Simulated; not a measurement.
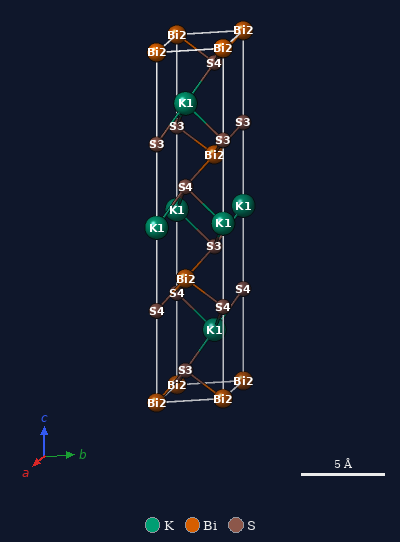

**Figure 1.** The structure as given in the input (ball-and-stick view of the cell 3 times as large as that of the calculation, set on its symmetry axes, seen slightly off an axis; atoms are numbered from 1 in the order of the input).

# KBiS₂: a changed input and its effect

System: KBiS₂ (4 atoms in the cell).
Method of the first run: DFT PBE, scalar-relativistic, plane waves, PAW, no spin polarisation.

The structure derives from an entry of the Crystallography Open Database. Text and figures count atoms from 1; the logs count them from 0 in places.

### Input, the first run
```yaml
crystal:
  lattice:
    - [2.064401, 1.1918824731, 7.36347]
    - [-2.064401, 1.1918824731, 7.36347]
    - [0.0, -2.3837649461, 7.36347]
  atoms:
    - { symbol: K, position: [0.5, 0.5, 0.5] }
    - { symbol: Bi, position: [0.0, 0.0, 0.0] }
    - { symbol: S, position: [0.7377266667, 0.7377266667, 0.7377266667] }
    - { symbol: S, position: [0.2622733333, 0.2622733333, 0.2622733333] }
basis:
  ecutwfc: 420
  fft_grid_basis: typed
kpoints:
  mp_grid: { grid: [9, 9, 9] }
hamiltonian:
  xc: pbe
scf:
  occupations: { method: gaussian, width: 0.05 }
output:
  forces: true
  stress: true
  eigenvalues: true
  bader: true
  write_density: true
  volumetric_format: npy
  elf: true
```

Launched with:
```bash
dft run input.yaml --threads 1 --pin off --max-ram 2560MiB --backend cpu --events-out ev --progress --plain --runs-dir out
```

Hardware: 1 thread of Arm Neoverse V1, 24 GiB of memory available, shared host.

### Output, shortened to warnings, some set-up lines, iterations and results (the first run)
```
Basis set: ecut = 420 eV, 2107 PW (Γ), exchange–correlation on 108×108×108 points (8 copies of the dense FFT grid, shifted against one another)
Symmetry: 12 space group operations
k-points: 85 of 729
Initial density: superposition of atomic densities (neutral atoms: chi_scale 0, normalization atom), corrected by the library's trained network
[...]
SCF iter   1: F=—  HF=-15741.697509 eV  |F-HF|=—  |Δ(HF+E_count)|=         —  Δρ=8.47e-4  dr2=6.96e-4  ethr=1.77e-3  ⟨swp⟩=7.1  Hψ=9661  notcnv=0
SCF iter   2: F=—  HF=-15741.695207 eV  |F-HF|=—  |Δ(HF+E_count)|=   2.30e-3  Δρ=4.81e-4  dr2=1.91e-4  ethr=1.93e-6  ⟨swp⟩=2.3  Hψ=4161  notcnv=0
SCF iter   3: F=—  HF=-15741.695344 eV  |F-HF|=—  |Δ(HF+E_count)|=   1.37e-4  Δρ=1.24e-4  dr2=1.72e-5  ethr=5.30e-7  ⟨swp⟩=2.0  Hψ=3315  notcnv=0
SCF iter   4: F=—  HF=-15741.695277 eV  |F-HF|=—  |Δ(HF+E_count)|=   6.69e-5  Δρ=5.34e-5  dr2=2.97e-6  ethr=4.79e-8  ⟨swp⟩=2.9  Hψ=3275  notcnv=0
SCF iter   5: F=—  HF=-15741.695279 eV  |F-HF|=—  |Δ(HF+E_count)|=   1.21e-6  Δρ=1.39e-5  dr2=3.49e-7  ethr=8.25e-9  ⟨swp⟩=2.0  Hψ=3313  notcnv=0
SCF iter   6: F=-15741.695279 eV  HF=-15741.695279 eV  |F-HF|=5.89e-9  |Δ(HF+E_count)|=   2.67e-7  Δρ=6.36e-6  dr2=4.73e-8  ethr=2.78e-10  ⟨swp⟩=6.1  Hψ=9179  notcnv=0
SCF 1 converged in 6 iterations: F = -15741.695279 eV  dr2 = 4.73e-8
SCF converged after 6 iterations
Free energy (F): -15741.695279 eV
Harris-Foulkes:  -15741.695279 eV  (|F-HF|=5.89e-9)
Internal energy: -15741.695279 eV  (E = F + TS)
E sigma→0 (E₀):  -15741.695279 eV
Fermi energy:    6.522234 eV
--- Per-component energies (eV) ---
  E_band       = -230.631504
  E_kinetic    = 768.865797
  E_local      = -2568.545661  (includes V_loc(G=0)·N_el)
  E_nonlocal   = 632.193698
  E_hartree    = 873.543226
  E_xc         = -482.483555
  E_vxc        = -486.014398  (∫ρ·V_xc dr)
  E_paw        = -12644.799340  (= ΣΔE_a)
  E_vpaw       = -324.222160  (= ΣTr[D̂ρ^β])
  E_aug_tail   = -0.000438  (compensation charges beyond the density's cutoff)
  E_ewald      = -2320.469005
  E_smearing   = -0.000000  (= −TS)
  E_closure    = 0.000000  (closes the sum)
  Σ components = -15741.695279   (vs F -15741.695279, Δ=0.00e0)
--- Forces (eV/Å), atoms counted from 1 ---
  atom   1  K     -0.00000000     0.00000000     0.00000000
  atom   2  Bi     0.00000000     0.00000000    -0.00000000
  atom   3  S      0.00000000     0.00000000     0.04652874
  atom   4  S      0.00000000    -0.00000000    -0.04652874
  max |Σ_I F_I| component: 1.15e-31 eV/Å
--- Stress (GPa, compression-positive) ---
        1.072718       0.000000       0.000000
        0.000000       1.072718       0.000000
        0.000000       0.000000       1.185936
  P = ⅓ Tr σ = 1.1105 GPa (11.105 kbar)
--- Bader charges: 4 sites ---
  site symbol  charge [e]  shift [e]
     0      K      0.7890     0.0000
     1     Bi      1.3066     0.0000
     2      S     -1.0478     0.0000
     3      S     -1.0478     0.0000
  estimated error of the sums over rays = 4.4e-4 e
```

For the second run the input was changed thus:
```diff
-  xc: pbe
+  xc: pbesol
-  elf: true
```

Predict how the results change.

The total energies belong to different methods, so their difference says nothing on which is more stable or more accurate. The gap on the mesh goes from 1.48 to 1.38 eV. The pressure goes from 1.11 to −1.12 GPa. The largest force goes from 0.047 to 0.092 eV/Å. The functional changes from PBE to PBEsol. Along LDA, PBEsol, PBE and RPBE the binding weakens and the preferred volume grows, so the same cell is under more pressure with the later ones. The number of SCF iterations is the same.

### Output, shortened to warnings, some set-up lines, iterations and results (the second run)
```
Basis set: ecut = 420 eV, 2107 PW (Γ), exchange–correlation on 108×108×108 points (8 copies of the dense FFT grid, shifted against one another)
Symmetry: 12 space group operations
k-points: 85 of 729
Initial density: superposition of atomic densities (neutral atoms: chi_scale 0, normalization atom), corrected by the library's trained network
[...]
SCF iter   1: F=—  HF=-15531.139237 eV  |F-HF|=—  |Δ(HF+E_count)|=         —  Δρ=4.44e-3  dr2=3.99e-2  ethr=1.77e-3  ⟨swp⟩=7.1  Hψ=9668  notcnv=0
SCF iter   2: F=—  HF=-15531.126744 eV  |F-HF|=—  |Δ(HF+E_count)|=   1.25e-2  Δρ=1.39e-3  dr2=2.72e-3  ethr=1.11e-4  ⟨swp⟩=2.1  Hψ=3097  notcnv=0
SCF iter   3: F=—  HF=-15531.126241 eV  |F-HF|=—  |Δ(HF+E_count)|=   5.02e-4  Δρ=5.14e-4  dr2=3.36e-4  ethr=7.55e-6  ⟨swp⟩=2.9  Hψ=3258  notcnv=0
SCF iter   4: F=—  HF=-15531.126282 eV  |F-HF|=—  |Δ(HF+E_count)|=   4.03e-5  Δρ=1.27e-4  dr2=2.71e-5  ethr=9.32e-7  ⟨swp⟩=2.5  Hψ=2615  notcnv=0
SCF iter   5: F=—  HF=-15531.126287 eV  |F-HF|=—  |Δ(HF+E_count)|=   4.88e-6  Δρ=2.96e-5  dr2=1.12e-6  ethr=7.54e-8  ⟨swp⟩=2.0  Hψ=2458  notcnv=0
SCF iter   6: F=-15531.126289 eV  HF=-15531.126289 eV  |F-HF|=1.06e-7  |Δ(HF+E_count)|=   2.24e-6  Δρ=6.80e-6  dr2=6.84e-8  ethr=2.78e-10  ⟨swp⟩=7.0  Hψ=9756  notcnv=0
SCF 1 converged in 6 iterations: F = -15531.126289 eV  dr2 = 6.84e-8
SCF converged after 6 iterations
Free energy (F): -15531.126289 eV
Harris-Foulkes:  -15531.126289 eV  (|F-HF|=1.06e-7)
Internal energy: -15531.126289 eV  (E = F + TS)
E sigma→0 (E₀):  -15531.126289 eV
Fermi energy:    6.360490 eV
--- Per-component energies (eV) ---
  E_band       = -232.901976
  E_kinetic    = 767.417643
  E_local      = -2569.706684  (includes V_loc(G=0)·N_el)
  E_nonlocal   = 635.317605
  E_hartree    = 871.814915
  E_xc         = -476.927402
  E_vxc        = -483.513794  (∫ρ·V_xc dr)
  E_paw        = -12438.894432  (= ΣΔE_a)
  E_vpaw       = -326.044797  (= ΣTr[D̂ρ^β])
  E_aug_tail   = -0.000466  (compensation charges beyond the density's cutoff)
  E_ewald      = -2320.469005
  E_core_change = 0.321536  (= ΣΔE_core)
  E_smearing   = -0.000000  (= −TS)
  E_closure    = 0.000000  (closes the sum)
  Σ components = -15531.126289   (vs F -15531.126289, Δ=0.00e0)
--- Forces (eV/Å), atoms counted from 1 ---
  atom   1  K      0.00000000     0.00000000    -0.00000000
  atom   2  Bi     0.00000000     0.00000000    -0.00000000
  atom   3  S     -0.00000000    -0.00000000    -0.09229277
  atom   4  S      0.00000000     0.00000000     0.09229277
  max |Σ_I F_I| component: 4.63e-18 eV/Å
--- Stress (GPa, compression-positive) ---
       -1.215257       0.000000       0.000000
        0.000000      -1.215257       0.000000
        0.000000       0.000000      -0.927102
  P = ⅓ Tr σ = -1.1192 GPa (-11.192 kbar)
--- Bader charges: 4 sites ---
  site symbol  charge [e]  shift [e]
     0      K      0.7836     0.0000
     1     Bi      1.2664     0.0000
     2      S     -1.0250     0.0000
     3      S     -1.0250     0.0000
  estimated error of the sums over rays = 3.7e-4 e
```

### The two runs side by side

| quantity | the first run | the second run |
| --- | --- | --- |
| outcome | converged | converged |
| free energy per atom (eV) | −3935.4238 | −3882.7816 |
| gap on the mesh (eV) | 1.48 | 1.38 |
| pressure (GPa) | 1.11 | −1.12 |
| largest force (eV/Å) | 0.047 | 0.092 |
| SCF iterations | 6 | 6 |
| irreducible k-points | 85 | 85 |
| plane waves at Γ | 2107 | 2107 |
| wall time (shared host) | 33 s | 29 s |

For both runs: Spin–orbit coupling is left out, which matters for Bi.
